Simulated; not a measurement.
## Geometry relaxation, with input and output: Mo (part 2 of 2)

Mo (slab, 4 atoms in the cell); DFT PBEsol, scalar-relativistic, plane waves, PAW, no spin polarisation; cutoff 420 eV, 11×11×1 k-mesh, Gaussian smearing of 0.1 eV. The structure derives from an entry of the Crystallography Open Database. The input holds or restrains some coordinates. It belongs to a series of runs on one base structure; here: clean slab, lower half held.

Geometry of the input (Å; fractional positions):
```
2.7101  0.0000  0.0000
-0.9034  2.5551  0.0000
0.0000  0.0000  23.6383
Mo 0.5000  0.5000  0.3596
Mo 0.0000  0.0000  0.4532
Mo 0.5000  0.5000  0.5468
Mo 0.0000  0.0000  0.6404
```

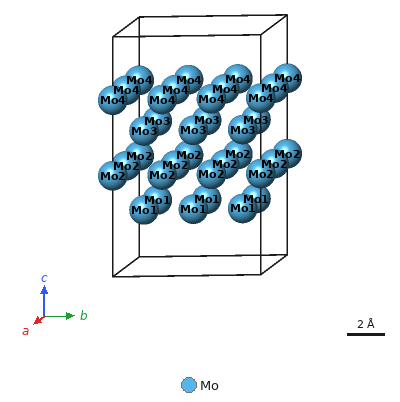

*The geometry at step 2 of the log (spheres-only view of the 2 × 3 repeat of the cell, with the vacuum cut short, seen slightly off an axis; atoms are numbered from 1 in the order of the input).*

Log, continued:
```
SCF iter   1: F=—  HF=-19587.161179 eV  |F-HF|=—  |Δ(HF+E_count)|=         —  Δρ=7.26e-3  dr2=3.22e-1  ethr=5.42e-4  p=0.009 e·Å  D=1.01e-2 V/Å  ΔV_dip=-0.24 eV  dr2_dipole=2.74e-2  V_vac-E_F(+/−)=4.60/4.84 eV  ⟨swp⟩=1.5  Hψ=4212  notcnv=0  defer=30
efield: sawtooth ramp at fractional position 0.9800 (handed on by an earlier solve), width 0.0400; the density the first Hamiltonian is built on has a dipole p = 0.009 e·Å; the dipole correction subtracts the counter field D = 1.01e-2 V/Å, which shifts the + side's vacuum level by -0.24 eV against the − side's; the planar-averaged density in the ramp window peaks in size at 3.6e-6 e/Å³
preconditioner: auto → LDOS  [metal: Δε(μ)=0.023 eV  Ē_g=4.024 eV  σ=0.100 eV  W_gap=0.13  n_scr=16 (ndim 8)  ℏωp=14.2 eV  f_vac=0.550  D(μ)=3.64/eV (n_scr^D=14)  β→1.0]
SCF iter   2: F=—  HF=-19587.145599 eV  |F-HF|=—  |Δ(HF+E_count)|=   1.56e-2  Δρ=2.94e-3  dr2=4.30e-2  ethr=5.42e-4  p=0.007 e·Å  D=7.31e-3 V/Å  ΔV_dip=-0.17 eV  dr2_dipole=6.67e-5  V_vac-E_F(+/−)=4.65/4.82 eV  ⟨swp⟩=2.9  Hψ=1818  notcnv=0  defer=30
SCF iter   3: F=—  HF=-19587.142160 eV  |F-HF|=—  |Δ(HF+E_count)|=   3.44e-3  Δρ=1.29e-3  dr2=8.57e-3  ethr=7.69e-5  p=0.007 e·Å  D=7.26e-3 V/Å  ΔV_dip=-0.17 eV  dr2_dipole=3.39e-4  V_vac-E_F(+/−)=4.65/4.82 eV  ⟨swp⟩=3.5  Hψ=2449  notcnv=0  defer=30
SCF iter   4: F=—  HF=-19587.140727 eV  |F-HF|=—  |Δ(HF+E_count)|=   1.43e-3  Δρ=3.30e-4  dr2=5.59e-4  ethr=1.53e-5  p=0.006 e·Å  D=6.85e-3 V/Å  ΔV_dip=-0.16 eV  dr2_dipole=1.72e-5  V_vac-E_F(+/−)=4.66/4.82 eV  ⟨swp⟩=2.4  Hψ=1814  notcnv=0  defer=30
SCF iter   5: F=—  HF=-19587.140699 eV  |F-HF|=—  |Δ(HF+E_count)|=   2.85e-5  Δρ=7.72e-5  dr2=2.17e-5  ethr=9.99e-7  p=0.006 e·Å  D=6.75e-3 V/Å  ΔV_dip=-0.16 eV  dr2_dipole=4.62e-7  V_vac-E_F(+/−)=4.66/4.82 eV  ⟨swp⟩=2.1  Hψ=1635  notcnv=0  defer=30
SCF iter   6: F=—  HF=-19587.140684 eV  |F-HF|=—  |Δ(HF+E_count)|=   1.45e-5  Δρ=2.52e-5  dr2=2.54e-6  ethr=3.87e-8  p=0.006 e·Å  D=6.65e-3 V/Å  ΔV_dip=-0.16 eV  dr2_dipole=1.54e-7  V_vac-E_F(+/−)=4.66/4.82 eV  ⟨swp⟩=3.1  Hψ=2311  notcnv=0  defer=30
SCF iter   7: F=—  HF=-19587.140685 eV  |F-HF|=—  |Δ(HF+E_count)|=   7.07e-7  Δρ=8.66e-6  dr2=2.71e-7  ethr=4.53e-9  p=0.006 e·Å  D=6.61e-3 V/Å  ΔV_dip=-0.16 eV  dr2_dipole=7.04e-8  V_vac-E_F(+/−)=4.66/4.82 eV  ⟨swp⟩=2.2  Hψ=1721  notcnv=0  defer=30
iter 8 did not close the SCF: its close was put off until two iterations running show no level that it waits for move by more than its bar (scf_convergence_deferred on its scf_iter line)
SCF iter   8: F=-19587.140685 eV  HF=-19587.140685 eV  |F-HF|=8.01e-9  |Δ(HF+E_count)|=   1.08e-7  Δρ=2.87e-6  dr2=2.85e-8  ethr=1.79e-10  p=0.006 e·Å  D=6.61e-3 V/Å  ΔV_dip=-0.16 eV  dr2_dipole=9.26e-10  V_vac-E_F(+/−)=4.66/4.82 eV  ⟨swp⟩=16.9  Hψ=10972  notcnv=0
iter 9 did not close the SCF: its close was put off until two iterations running show no level that it waits for move by more than its bar (scf_convergence_deferred on its scf_iter line)
SCF iter   9: F=-19587.140685 eV  HF=-19587.140685 eV  |F-HF|=3.72e-9  |Δ(HF+E_count)|=   2.37e-8  Δρ=8.29e-7  dr2=2.02e-9  ethr=5.09e-11  p=0.006 e·Å  D=6.60e-3 V/Å  ΔV_dip=-0.16 eV  dr2_dipole=8.18e-12  V_vac-E_F(+/−)=4.66/4.82 eV  ⟨swp⟩=8.5  Hψ=8687  notcnv=0
SCF iter  10: F=-19587.140685 eV  HF=-19587.140685 eV  |F-HF|=5.20e-10  |Δ(HF+E_count)|=   4.21e-9  Δρ=2.60e-7  dr2=3.26e-10  ethr=3.60e-12  p=0.006 e·Å  D=6.60e-3 V/Å  ΔV_dip=-0.16 eV  dr2_dipole=3.29e-12  V_vac-E_F(+/−)=4.66/4.82 eV  ⟨swp⟩=7.0  Hψ=7802  notcnv=0
SCF 3 converged in 10 iterations: F = -19587.140685 eV  dr2 = 3.26e-10
relax step   3: F+E_penalty+E_count = -19587.14068510 eV  Δ(F+E_penalty+E_count) = -3.050e-2 eV  max|allowed force component| = 2.274e-1 eV/Å  Δτ_max = 0.0953 Å  (10 SCF iters, accepted)
SCF iter   1: F=—  HF=-19587.144918 eV  |F-HF|=—  |Δ(HF+E_count)|=         —  Δρ=2.84e-3  dr2=6.53e-2  ethr=6.73e-4  p=0.006 e·Å  D=6.60e-3 V/Å  ΔV_dip=-0.16 eV  dr2_dipole=1.40e-2  V_vac-E_F(+/−)=4.66/4.82 eV  ⟨swp⟩=2.2  Hψ=2246  notcnv=0  defer=29
efield: sawtooth ramp at fractional position 0.9800 (handed on by an earlier solve), width 0.0400; the density the first Hamiltonian is built on has a dipole p = 0.006 e·Å; the dipole correction subtracts the counter field D = 6.60e-3 V/Å, which shifts the + side's vacuum level by -0.16 eV against the − side's; the planar-averaged density in the ramp window peaks in size at 1.4e-6 e/Å³
preconditioner: auto → LDOS  [metal: Δε(μ)=0.006 eV  Ē_g=4.031 eV  σ=0.100 eV  W_gap=0.03  n_scr=16 (ndim 8)  ℏωp=14.2 eV  f_vac=0.551  D(μ)=3.71/eV (n_scr^D=14)  β→1.0]
SCF iter   2: F=—  HF=-19587.142656 eV  |F-HF|=—  |Δ(HF+E_count)|=   2.26e-3  Δρ=9.51e-4  dr2=3.78e-3  ethr=1.17e-4  p=0.005 e·Å  D=5.78e-3 V/Å  ΔV_dip=-0.14 eV  dr2_dipole=1.21e-4  V_vac-E_F(+/−)=4.69/4.83 eV  ⟨swp⟩=1.4  Hψ=1530  notcnv=0  defer=29
SCF iter   3: F=—  HF=-19587.142175 eV  |F-HF|=—  |Δ(HF+E_count)|=   4.81e-4  Δρ=4.71e-4  dr2=1.08e-3  ethr=6.74e-6  p=0.005 e·Å  D=6.01e-3 V/Å  ΔV_dip=-0.14 eV  dr2_dipole=1.03e-5  V_vac-E_F(+/−)=4.68/4.82 eV  ⟨swp⟩=3.4  Hψ=2488  notcnv=0  defer=29
SCF iter   4: F=—  HF=-19587.141960 eV  |F-HF|=—  |Δ(HF+E_count)|=   2.15e-4  Δρ=9.17e-5  dr2=2.10e-5  ethr=1.93e-6  p=0.005 e·Å  D=5.77e-3 V/Å  ΔV_dip=-0.14 eV  dr2_dipole=1.69e-6  V_vac-E_F(+/−)=4.69/4.83 eV  ⟨swp⟩=2.1  Hψ=1673  notcnv=0  defer=29
SCF iter   5: F=-19587.141959 eV  HF=-19587.141959 eV  |F-HF|=4.15e-8  |Δ(HF+E_count)|=   1.11e-6  Δρ=2.17e-5  dr2=2.21e-6  ethr=5.77e-9  p=0.005 e·Å  D=5.66e-3 V/Å  ΔV_dip=-0.13 eV  dr2_dipole=1.09e-7  V_vac-E_F(+/−)=4.69/4.83 eV  ⟨swp⟩=18.5  Hψ=12847  notcnv=0
SCF 4 converged in 5 iterations: F = -19587.141959 eV  dr2 = 2.21e-6
relax step   4: F+E_penalty+E_count = -19587.14195902 eV  Δ(F+E_penalty+E_count) = -1.274e-3 eV  max|allowed force component| = 9.201e-2 eV/Å  Δτ_max = 0.0316 Å  (5 SCF iters, dr2 threshold 3.23e-6 eV, accepted)
SCF iter   1: F=—  HF=-19587.143423 eV  |F-HF|=—  |Δ(HF+E_count)|=         —  Δρ=1.52e-3  dr2=1.67e-2  ethr=3.63e-4  p=0.005 e·Å  D=5.66e-3 V/Å  ΔV_dip=-0.13 eV  dr2_dipole=2.88e-3  V_vac-E_F(+/−)=4.69/4.83 eV  ⟨swp⟩=1.9  Hψ=1978  notcnv=0  defer=18
efield: sawtooth ramp at fractional position 0.9800 (handed on by an earlier solve), width 0.0400; the density the first Hamiltonian is built on has a dipole p = 0.005 e·Å; the dipole correction subtracts the counter field D = 5.66e-3 V/Å, which shifts the + side's vacuum level by -0.13 eV against the − side's; the planar-averaged density in the ramp window peaks in size at 3.0e-6 e/Å³
preconditioner: auto → LDOS  [metal: Δε(μ)=0.018 eV  Ē_g=4.023 eV  σ=0.100 eV  W_gap=0.10  n_scr=16 (ndim 8)  ℏωp=14.2 eV  f_vac=0.550  D(μ)=3.70/eV (n_scr^D=14)  β→1.0]
SCF iter   2: F=—  HF=-19587.142832 eV  |F-HF|=—  |Δ(HF+E_count)|=   5.91e-4  Δρ=4.73e-4  dr2=1.09e-3  ethr=2.99e-5  p=0.005 e·Å  D=5.68e-3 V/Å  ΔV_dip=-0.13 eV  dr2_dipole=1.48e-4  V_vac-E_F(+/−)=4.69/4.82 eV  ⟨swp⟩=1.2  Hψ=1521  notcnv=0  defer=20
SCF iter   3: F=—  HF=-19587.142713 eV  |F-HF|=—  |Δ(HF+E_count)|=   1.19e-4  Δρ=2.14e-4  dr2=1.52e-4  ethr=1.95e-6  p=0.005 e·Å  D=5.42e-3 V/Å  ΔV_dip=-0.13 eV  dr2_dipole=2.51e-7  V_vac-E_F(+/−)=4.69/4.82 eV  ⟨swp⟩=3.2  Hψ=2373  notcnv=0  defer=20
SCF iter   4: F=—  HF=-19587.142669 eV  |F-HF|=—  |Δ(HF+E_count)|=   4.41e-5  Δρ=3.13e-5  dr2=2.74e-6  ethr=2.71e-7  p=0.005 e·Å  D=5.46e-3 V/Å  ΔV_dip=-0.13 eV  dr2_dipole=1.16e-9  V_vac-E_F(+/−)=4.69/4.82 eV  ⟨swp⟩=2.6  Hψ=2001  notcnv=0  defer=20
SCF iter   5: F=-19587.142669 eV  HF=-19587.142669 eV  |F-HF|=1.13e-7  |Δ(HF+E_count)|=   1.70e-7  Δρ=9.21e-6  dr2=3.37e-7  ethr=1.88e-9  p=0.005 e·Å  D=5.47e-3 V/Å  ΔV_dip=-0.13 eV  dr2_dipole=9.80e-9  V_vac-E_F(+/−)=4.69/4.82 eV  ⟨swp⟩=16.8  Hψ=12063  notcnv=0
SCF 5 converged in 5 iterations: F = -19587.142669 eV  dr2 = 3.37e-7
relax step   5: F+E_penalty+E_count = -19587.14266920 eV  Δ(F+E_penalty+E_count) = -7.102e-4 eV  max|allowed force component| = 5.617e-4 eV/Å  Δτ_max = 0.0138 Å  (5 SCF iters, dr2 threshold 1.05e-6 eV, accepted)
iter 1 solved again at ethr=6.07e-10 eV; its pass at ethr=3.10e-3 eV (dr2=3.40e-7 eV) is discarded
SCF iter   1: F=—  HF=-19587.142691 eV  |F-HF|=—  |Δ(HF+E_count)|=         —  Δρ=9.21e-6  dr2=3.40e-7  ethr=6.07e-10  p=0.005 e·Å  D=5.47e-3 V/Å  ΔV_dip=-0.13 eV  dr2_dipole=1.13e-8  V_vac-E_F(+/−)=4.69/4.82 eV  ⟨swp⟩=1.0  Hψ=3312  notcnv=0
efield: sawtooth ramp at fractional position 0.9800 (handed on by an earlier solve), width 0.0400; the density the first Hamiltonian is built on has a dipole p = 0.005 e·Å; the dipole correction subtracts the counter field D = 5.47e-3 V/Å, which shifts the + side's vacuum level by -0.13 eV against the − side's; the planar-averaged density in the ramp window peaks in size at 2.5e-6 e/Å³
preconditioner: auto → LDOS  [metal: Δε(μ)=0.014 eV  Ē_g=4.023 eV  σ=0.100 eV  W_gap=0.08  n_scr=16 (ndim 8)  ℏωp=14.2 eV  f_vac=0.550  D(μ)=3.74/eV (n_scr^D=14)  β→1.0]
SCF iter   2: F=—  HF=-19587.142669 eV  |F-HF|=—  |Δ(HF+E_count)|=   2.12e-5  Δρ=9.65e-6  dr2=4.51e-7  ethr=6.07e-10  p=0.005 e·Å  D=5.48e-3 V/Å  ΔV_dip=-0.13 eV  dr2_dipole=8.17e-9  V_vac-E_F(+/−)=4.69/4.82 eV  ⟨swp⟩=2.1  Hψ=2073  notcnv=0
SCF iter   3: F=-19587.142669 eV  HF=-19587.142669 eV  |F-HF|=8.24e-9  |Δ(HF+E_count)|=   2.37e-8  Δρ=1.88e-6  dr2=1.86e-8  ethr=1.79e-10  p=0.005 e·Å  D=5.49e-3 V/Å  ΔV_dip=-0.13 eV  dr2_dipole=1.95e-9  V_vac-E_F(+/−)=4.69/4.82 eV  ⟨swp⟩=9.7  Hψ=10174  notcnv=0
SCF 6 converged in 3 iterations: F = -19587.142669 eV  dr2 = 1.86e-8
relax step   6: F+E_penalty+E_count = -19587.14266940 eV  Δ(F+E_penalty+E_count) = -2.024e-7 eV  max|allowed force component| = 3.819e-4 eV/Å  Δτ_max = 0.0000 Å  (3 SCF iters, accepted)
SCF converged after 3 iterations
Free energy (F): -19587.142669 eV
Harris-Foulkes:  -19587.142669 eV  (|F-HF|=8.24e-9)
Internal energy: -19587.123988 eV  (E = F + TS)
E sigma→0 (E₀):  -19587.133329 eV
Entropy (-TS):   -0.018681 eV (-4.670 meV/atom)
Fermi energy:    5.164998 eV
Dipole field:    D = 0.005553 V/Å  (p = 0.005023 e·Å, saw-weighted, corrected)
Work function:   Φ+ = 4.6898 eV   Φ− = 4.8210 eV
Levels:          The Fermi level and band energies are counted from a zero that moves with the ramp; work functions are not
--- Per-component energies (eV) ---
  E_band       = -1105.085103
  E_kinetic    = 1761.331693
  E_local      = -68655.967396  (includes V_loc(G=0)·N_el)
  E_nonlocal   = 580.957979
  E_hartree    = 33350.040498
  E_xc         = -726.678850
  E_vxc        = -909.980242  (∫ρ·V_xc dr)
  E_paw        = -12575.868694  (= ΣΔE_a)
  E_vpaw       = -581.493297  (= ΣTr[D̂ρ^β])
  E_aug_tail   = 0.000161  (compensation charges beyond the density's cutoff)
  E_efield     = 0.000014  (sawtooth field / dipole correction)
  E_vefield    = 0.007449  (∫n·V_field dr)
  E_ewald      = 26678.223410
  E_core_change = 0.837197  (= ΣΔE_core)
  E_smearing   = -0.018681  (= −TS)
  E_closure    = -0.000000  (closes the sum)
  Σ components = -19587.142669   (vs F -19587.142669, Δ=0.00e0)
--- Forces (eV/Å), atoms counted from 1 ---
  atom   1  Mo    -0.00000000     0.00000000     0.59496461
  atom   2  Mo     0.00000000     0.00000000    -0.59487711
  atom   3  Mo    -0.00000000     0.00000000     0.00029549
  atom   4  Mo     0.00000000     0.00000000    -0.00038186
  max |Σ_I F_I| component: 1.14e-6 eV/Å
--- Band table (eV; the first three rows and the last of 36) ---
  k-point 0: bands = ["-56.0829", "-55.9551", "-55.7598", "-55.7179", "-30.7122", "-30.2866", "-29.7830", "-29.7495", "-29.5780", "-29.4030", "-29.3899", "-29.3820", "-29.2837", "-29.2293", "-29.1188", "-29.1056", "-1.7323", "-0.5073", "-0.1042", "0.2638", "1.7244", "2.3717", "3.1846", "3.6158", "3.6487", "3.7688", "3.9056", "4.0807", "5.2831", "5.5257", "6.2967", "6.3394", "6.6276", "6.7873"]
  k-point 1: bands = ["-56.0672", "-55.9435", "-55.7501", "-55.7097", "-30.6829", "-30.2923", "-29.8343", "-29.7950", "-29.5585", "-29.4526", "-29.4329", "-29.4284", "-29.3087", "-29.2692", "-29.1586", "-29.1442", "-1.4655", "-0.2512", "0.1495", "0.5350", "1.7958", "2.4169", "3.2184", "3.3648", "3.4759", "3.6132", "3.9715", "4.3620", "4.9141", "5.5831", "5.9136", "6.1617", "6.3160", "6.6653"]
  k-point 2: bands = ["-56.0240", "-55.9128", "-55.7243", "-55.6877", "-30.6047", "-30.3355", "-30.0144", "-29.8858", "-29.6348", "-29.5818", "-29.5324", "-29.5013", "-29.4125", "-29.3594", "-29.1993", "-29.1775", "-0.7768", "0.3107", "0.7557", "1.1067", "1.9611", "2.4719", "2.9275", "2.9968", "3.3452", "3.4287", "4.0002", "4.3724", "4.8813", "5.1721", "6.0588", "6.1448", "6.4515", "6.5014"]
  k-point 35: bands = ["-55.8098", "-55.7152", "-55.5332", "-55.4990", "-30.7844", "-30.5872", "-30.3209", "-30.3178", "-30.2763", "-30.2549", "-30.0890", "-29.9780", "-29.7748", "-29.7091", "-29.6019", "-29.3779", "-0.2228", "-0.0655", "0.0156", "0.7559", "0.9754", "1.2303", "2.0638", "3.1774", "3.6321", "5.4766", "5.8832", "6.0014", "6.1991", "6.6146", "7.6566", "8.0971", "8.2871", "8.9468"]
--- Relaxed structure (6 steps of the walk, 5 accepted, 0 SCFs on fresh bases) ---
  F+E_penalty+E_count = -19587.14266940 eV   max|allowed force component| = 3.819e-4 eV/Å
  atoms:
    - { symbol: Mo, position: [0.5, 0.49999999999999994, 0.3595864999000001] }
    - { symbol: Mo, position: [0.0, 0.0, 0.45319550000000003] }
    - { symbol: Mo, position: [0.5, 0.49999999999999994, 0.5468291718600209] }
    - { symbol: Mo, position: [5.901458959020189e-18, -1.6067312820891726e-29, 0.6363507403789065] }
```

Trajectory as extended XYZ (Å, eV, eV/Å), 6 frames, from step=1 to step=6:
```
4
Lattice="2.7101 0.0000 0.0000 -0.9034 2.5551 0.0000 0.0000 0.0000 23.6383" Properties=species:S:1:pos:R:3:forces:R:3 step=1 energy=-19587.11019
Mo    0.9034    1.2775    8.5000    0.0000   0.0000   0.6456
Mo    0.0000    0.0000   10.7128    0.0000   0.0000  -0.5776
Mo    0.9034    1.2775   12.9255    0.0000   0.0000   0.5776
Mo    0.0000    0.0000   15.1383    0.0000   0.0000  -0.6456
4
Lattice="2.7101 0.0000 0.0000 -0.9034 2.5551 0.0000 0.0000 0.0000 23.6383" Properties=species:S:1:pos:R:3:forces:R:3 step=2 energy=-19587.10507 accepted=F
Mo    0.9034    1.2775    8.5000    0.0000   0.0000   0.5357
Mo    0.0000    0.0000   10.7128    0.0000   0.0000  -0.6650
Mo    0.9034    1.2775   12.9223    0.0000   0.0000  -0.6982
Mo    0.0000    0.0000   14.9440    0.0000   0.0000   0.8273
4
Lattice="2.7101 0.0000 0.0000 -0.9034 2.5551 0.0000 0.0000 0.0000 23.6383" Properties=species:S:1:pos:R:3:forces:R:3 step=3 energy=-19587.14068
Mo    0.9034    1.2775    8.5000    0.0000   0.0000   0.5985
Mo    0.0000    0.0000   10.7128    0.0000   0.0000  -0.4862
Mo    0.9034    1.2775   12.9439    0.0000   0.0000  -0.2274
Mo    0.0000    0.0000   15.0430    0.0000   0.0000   0.1151
4
Lattice="2.7101 0.0000 0.0000 -0.9034 2.5551 0.0000 0.0000 0.0000 23.6383" Properties=species:S:1:pos:R:3:forces:R:3 step=4 energy=-19587.14196
Mo    0.9034    1.2775    8.5000    0.0000   0.0000   0.5849
Mo    0.0000    0.0000   10.7128    0.0000   0.0000  -0.6887
Mo    0.9034    1.2775   12.9123    0.0000   0.0000   0.0920
Mo    0.0000    0.0000   15.0286    0.0000   0.0000   0.0118
4
Lattice="2.7101 0.0000 0.0000 -0.9034 2.5551 0.0000 0.0000 0.0000 23.6383" Properties=species:S:1:pos:R:3:forces:R:3 step=5 energy=-19587.14267
Mo    0.9034    1.2775    8.5000    0.0000   0.0000   0.5951
Mo    0.0000    0.0000   10.7128    0.0000   0.0000  -0.5952
Mo    0.9034    1.2775   12.9261    0.0000   0.0000   0.0004
Mo    0.0000    0.0000   15.0422    0.0000   0.0000  -0.0006
4
Lattice="2.7101 0.0000 0.0000 -0.9034 2.5551 0.0000 0.0000 0.0000 23.6383" Properties=species:S:1:pos:R:3:forces:R:3 step=6 energy=-19587.14267
Mo    0.9034    1.2775    8.5000    0.0000   0.0000   0.5950
Mo    0.0000    0.0000   10.7128    0.0000   0.0000  -0.5949
Mo    0.9034    1.2775   12.9261    0.0000   0.0000   0.0003
Mo    0.0000    0.0000   15.0422    0.0000   0.0000  -0.0004
```

Summary:

- outcome: converged under the restraints of the input
- electrons treated: 56
- free energy: −19587.1427 eV
- work function, top face: 4.69 eV
- work function, bottom face: 4.82 eV
- Fermi energy: 5.165 eV
- gap on the k-point mesh: none (metallic)
- final volume: 163.68 Å³
- work function (upper face): 4.69 eV
- largest force (length of the vector) at the end, held atoms and coordinates included: 0.595 eV/Å
- hardware: 1 thread of Intel Xeon @ 2.50GHz (Skylake/Cascade Lake), 189 GiB of memory available, shared host
- wall time: 4.6 min
- peak memory: 0.47 GiB
